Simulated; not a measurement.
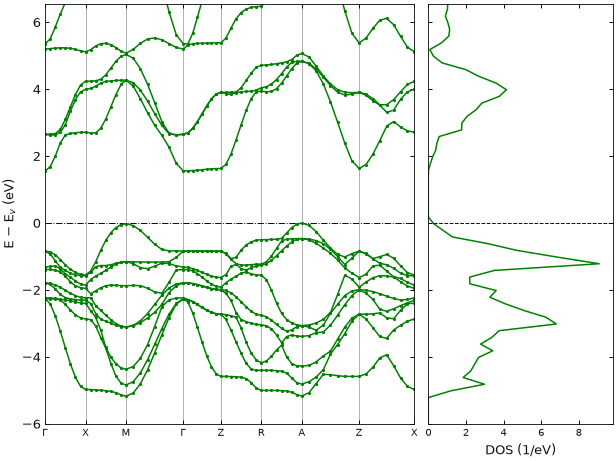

Band structure and density of states. Energies are counted from the top of the valence band. The path runs straight from each named point to the next.

> Which of these calculations gave it?
A. ZnAg, space group Pm-3m (No. 221), 2 atoms in the cell; r2SCAN
B. ZnF₂, space group P4_2/mnm, 6 atoms in the cell; PBE
C. RbNbO₃, space group P4mm, 5 atoms in the cell; PBE

C. The bands leave a gap. The gap along this path is 1.56 eV and indirect, from the valence-band top at A to the conduction-band bottom at Γ; the smallest direct gap is 2.40 eV, at Γ. The top valence level at A is a single band, not degenerate (spin aside). The top valence band spans 1.6 eV and the lowest conduction band 3.3 eV. A primitive tetragonal lattice: the path Γ–X–M–Γ–Z–R–A–Z–X runs through the special points of its Brillouin zone.

DFT, PBE, all-electron LAPW, scalar-relativistic, no spin polarisation, 7×7×7 k mesh.

The atoms aren't at rest in this cell (largest force 0.4 eV/Å), so the relaxed material can differ.

Run times: 3 timed runs behind this (inputs of 2 to 6 atoms) needed 19 to 97 s of wall time each, on 1 to 2 threads (processor not recorded). The program was a development build.
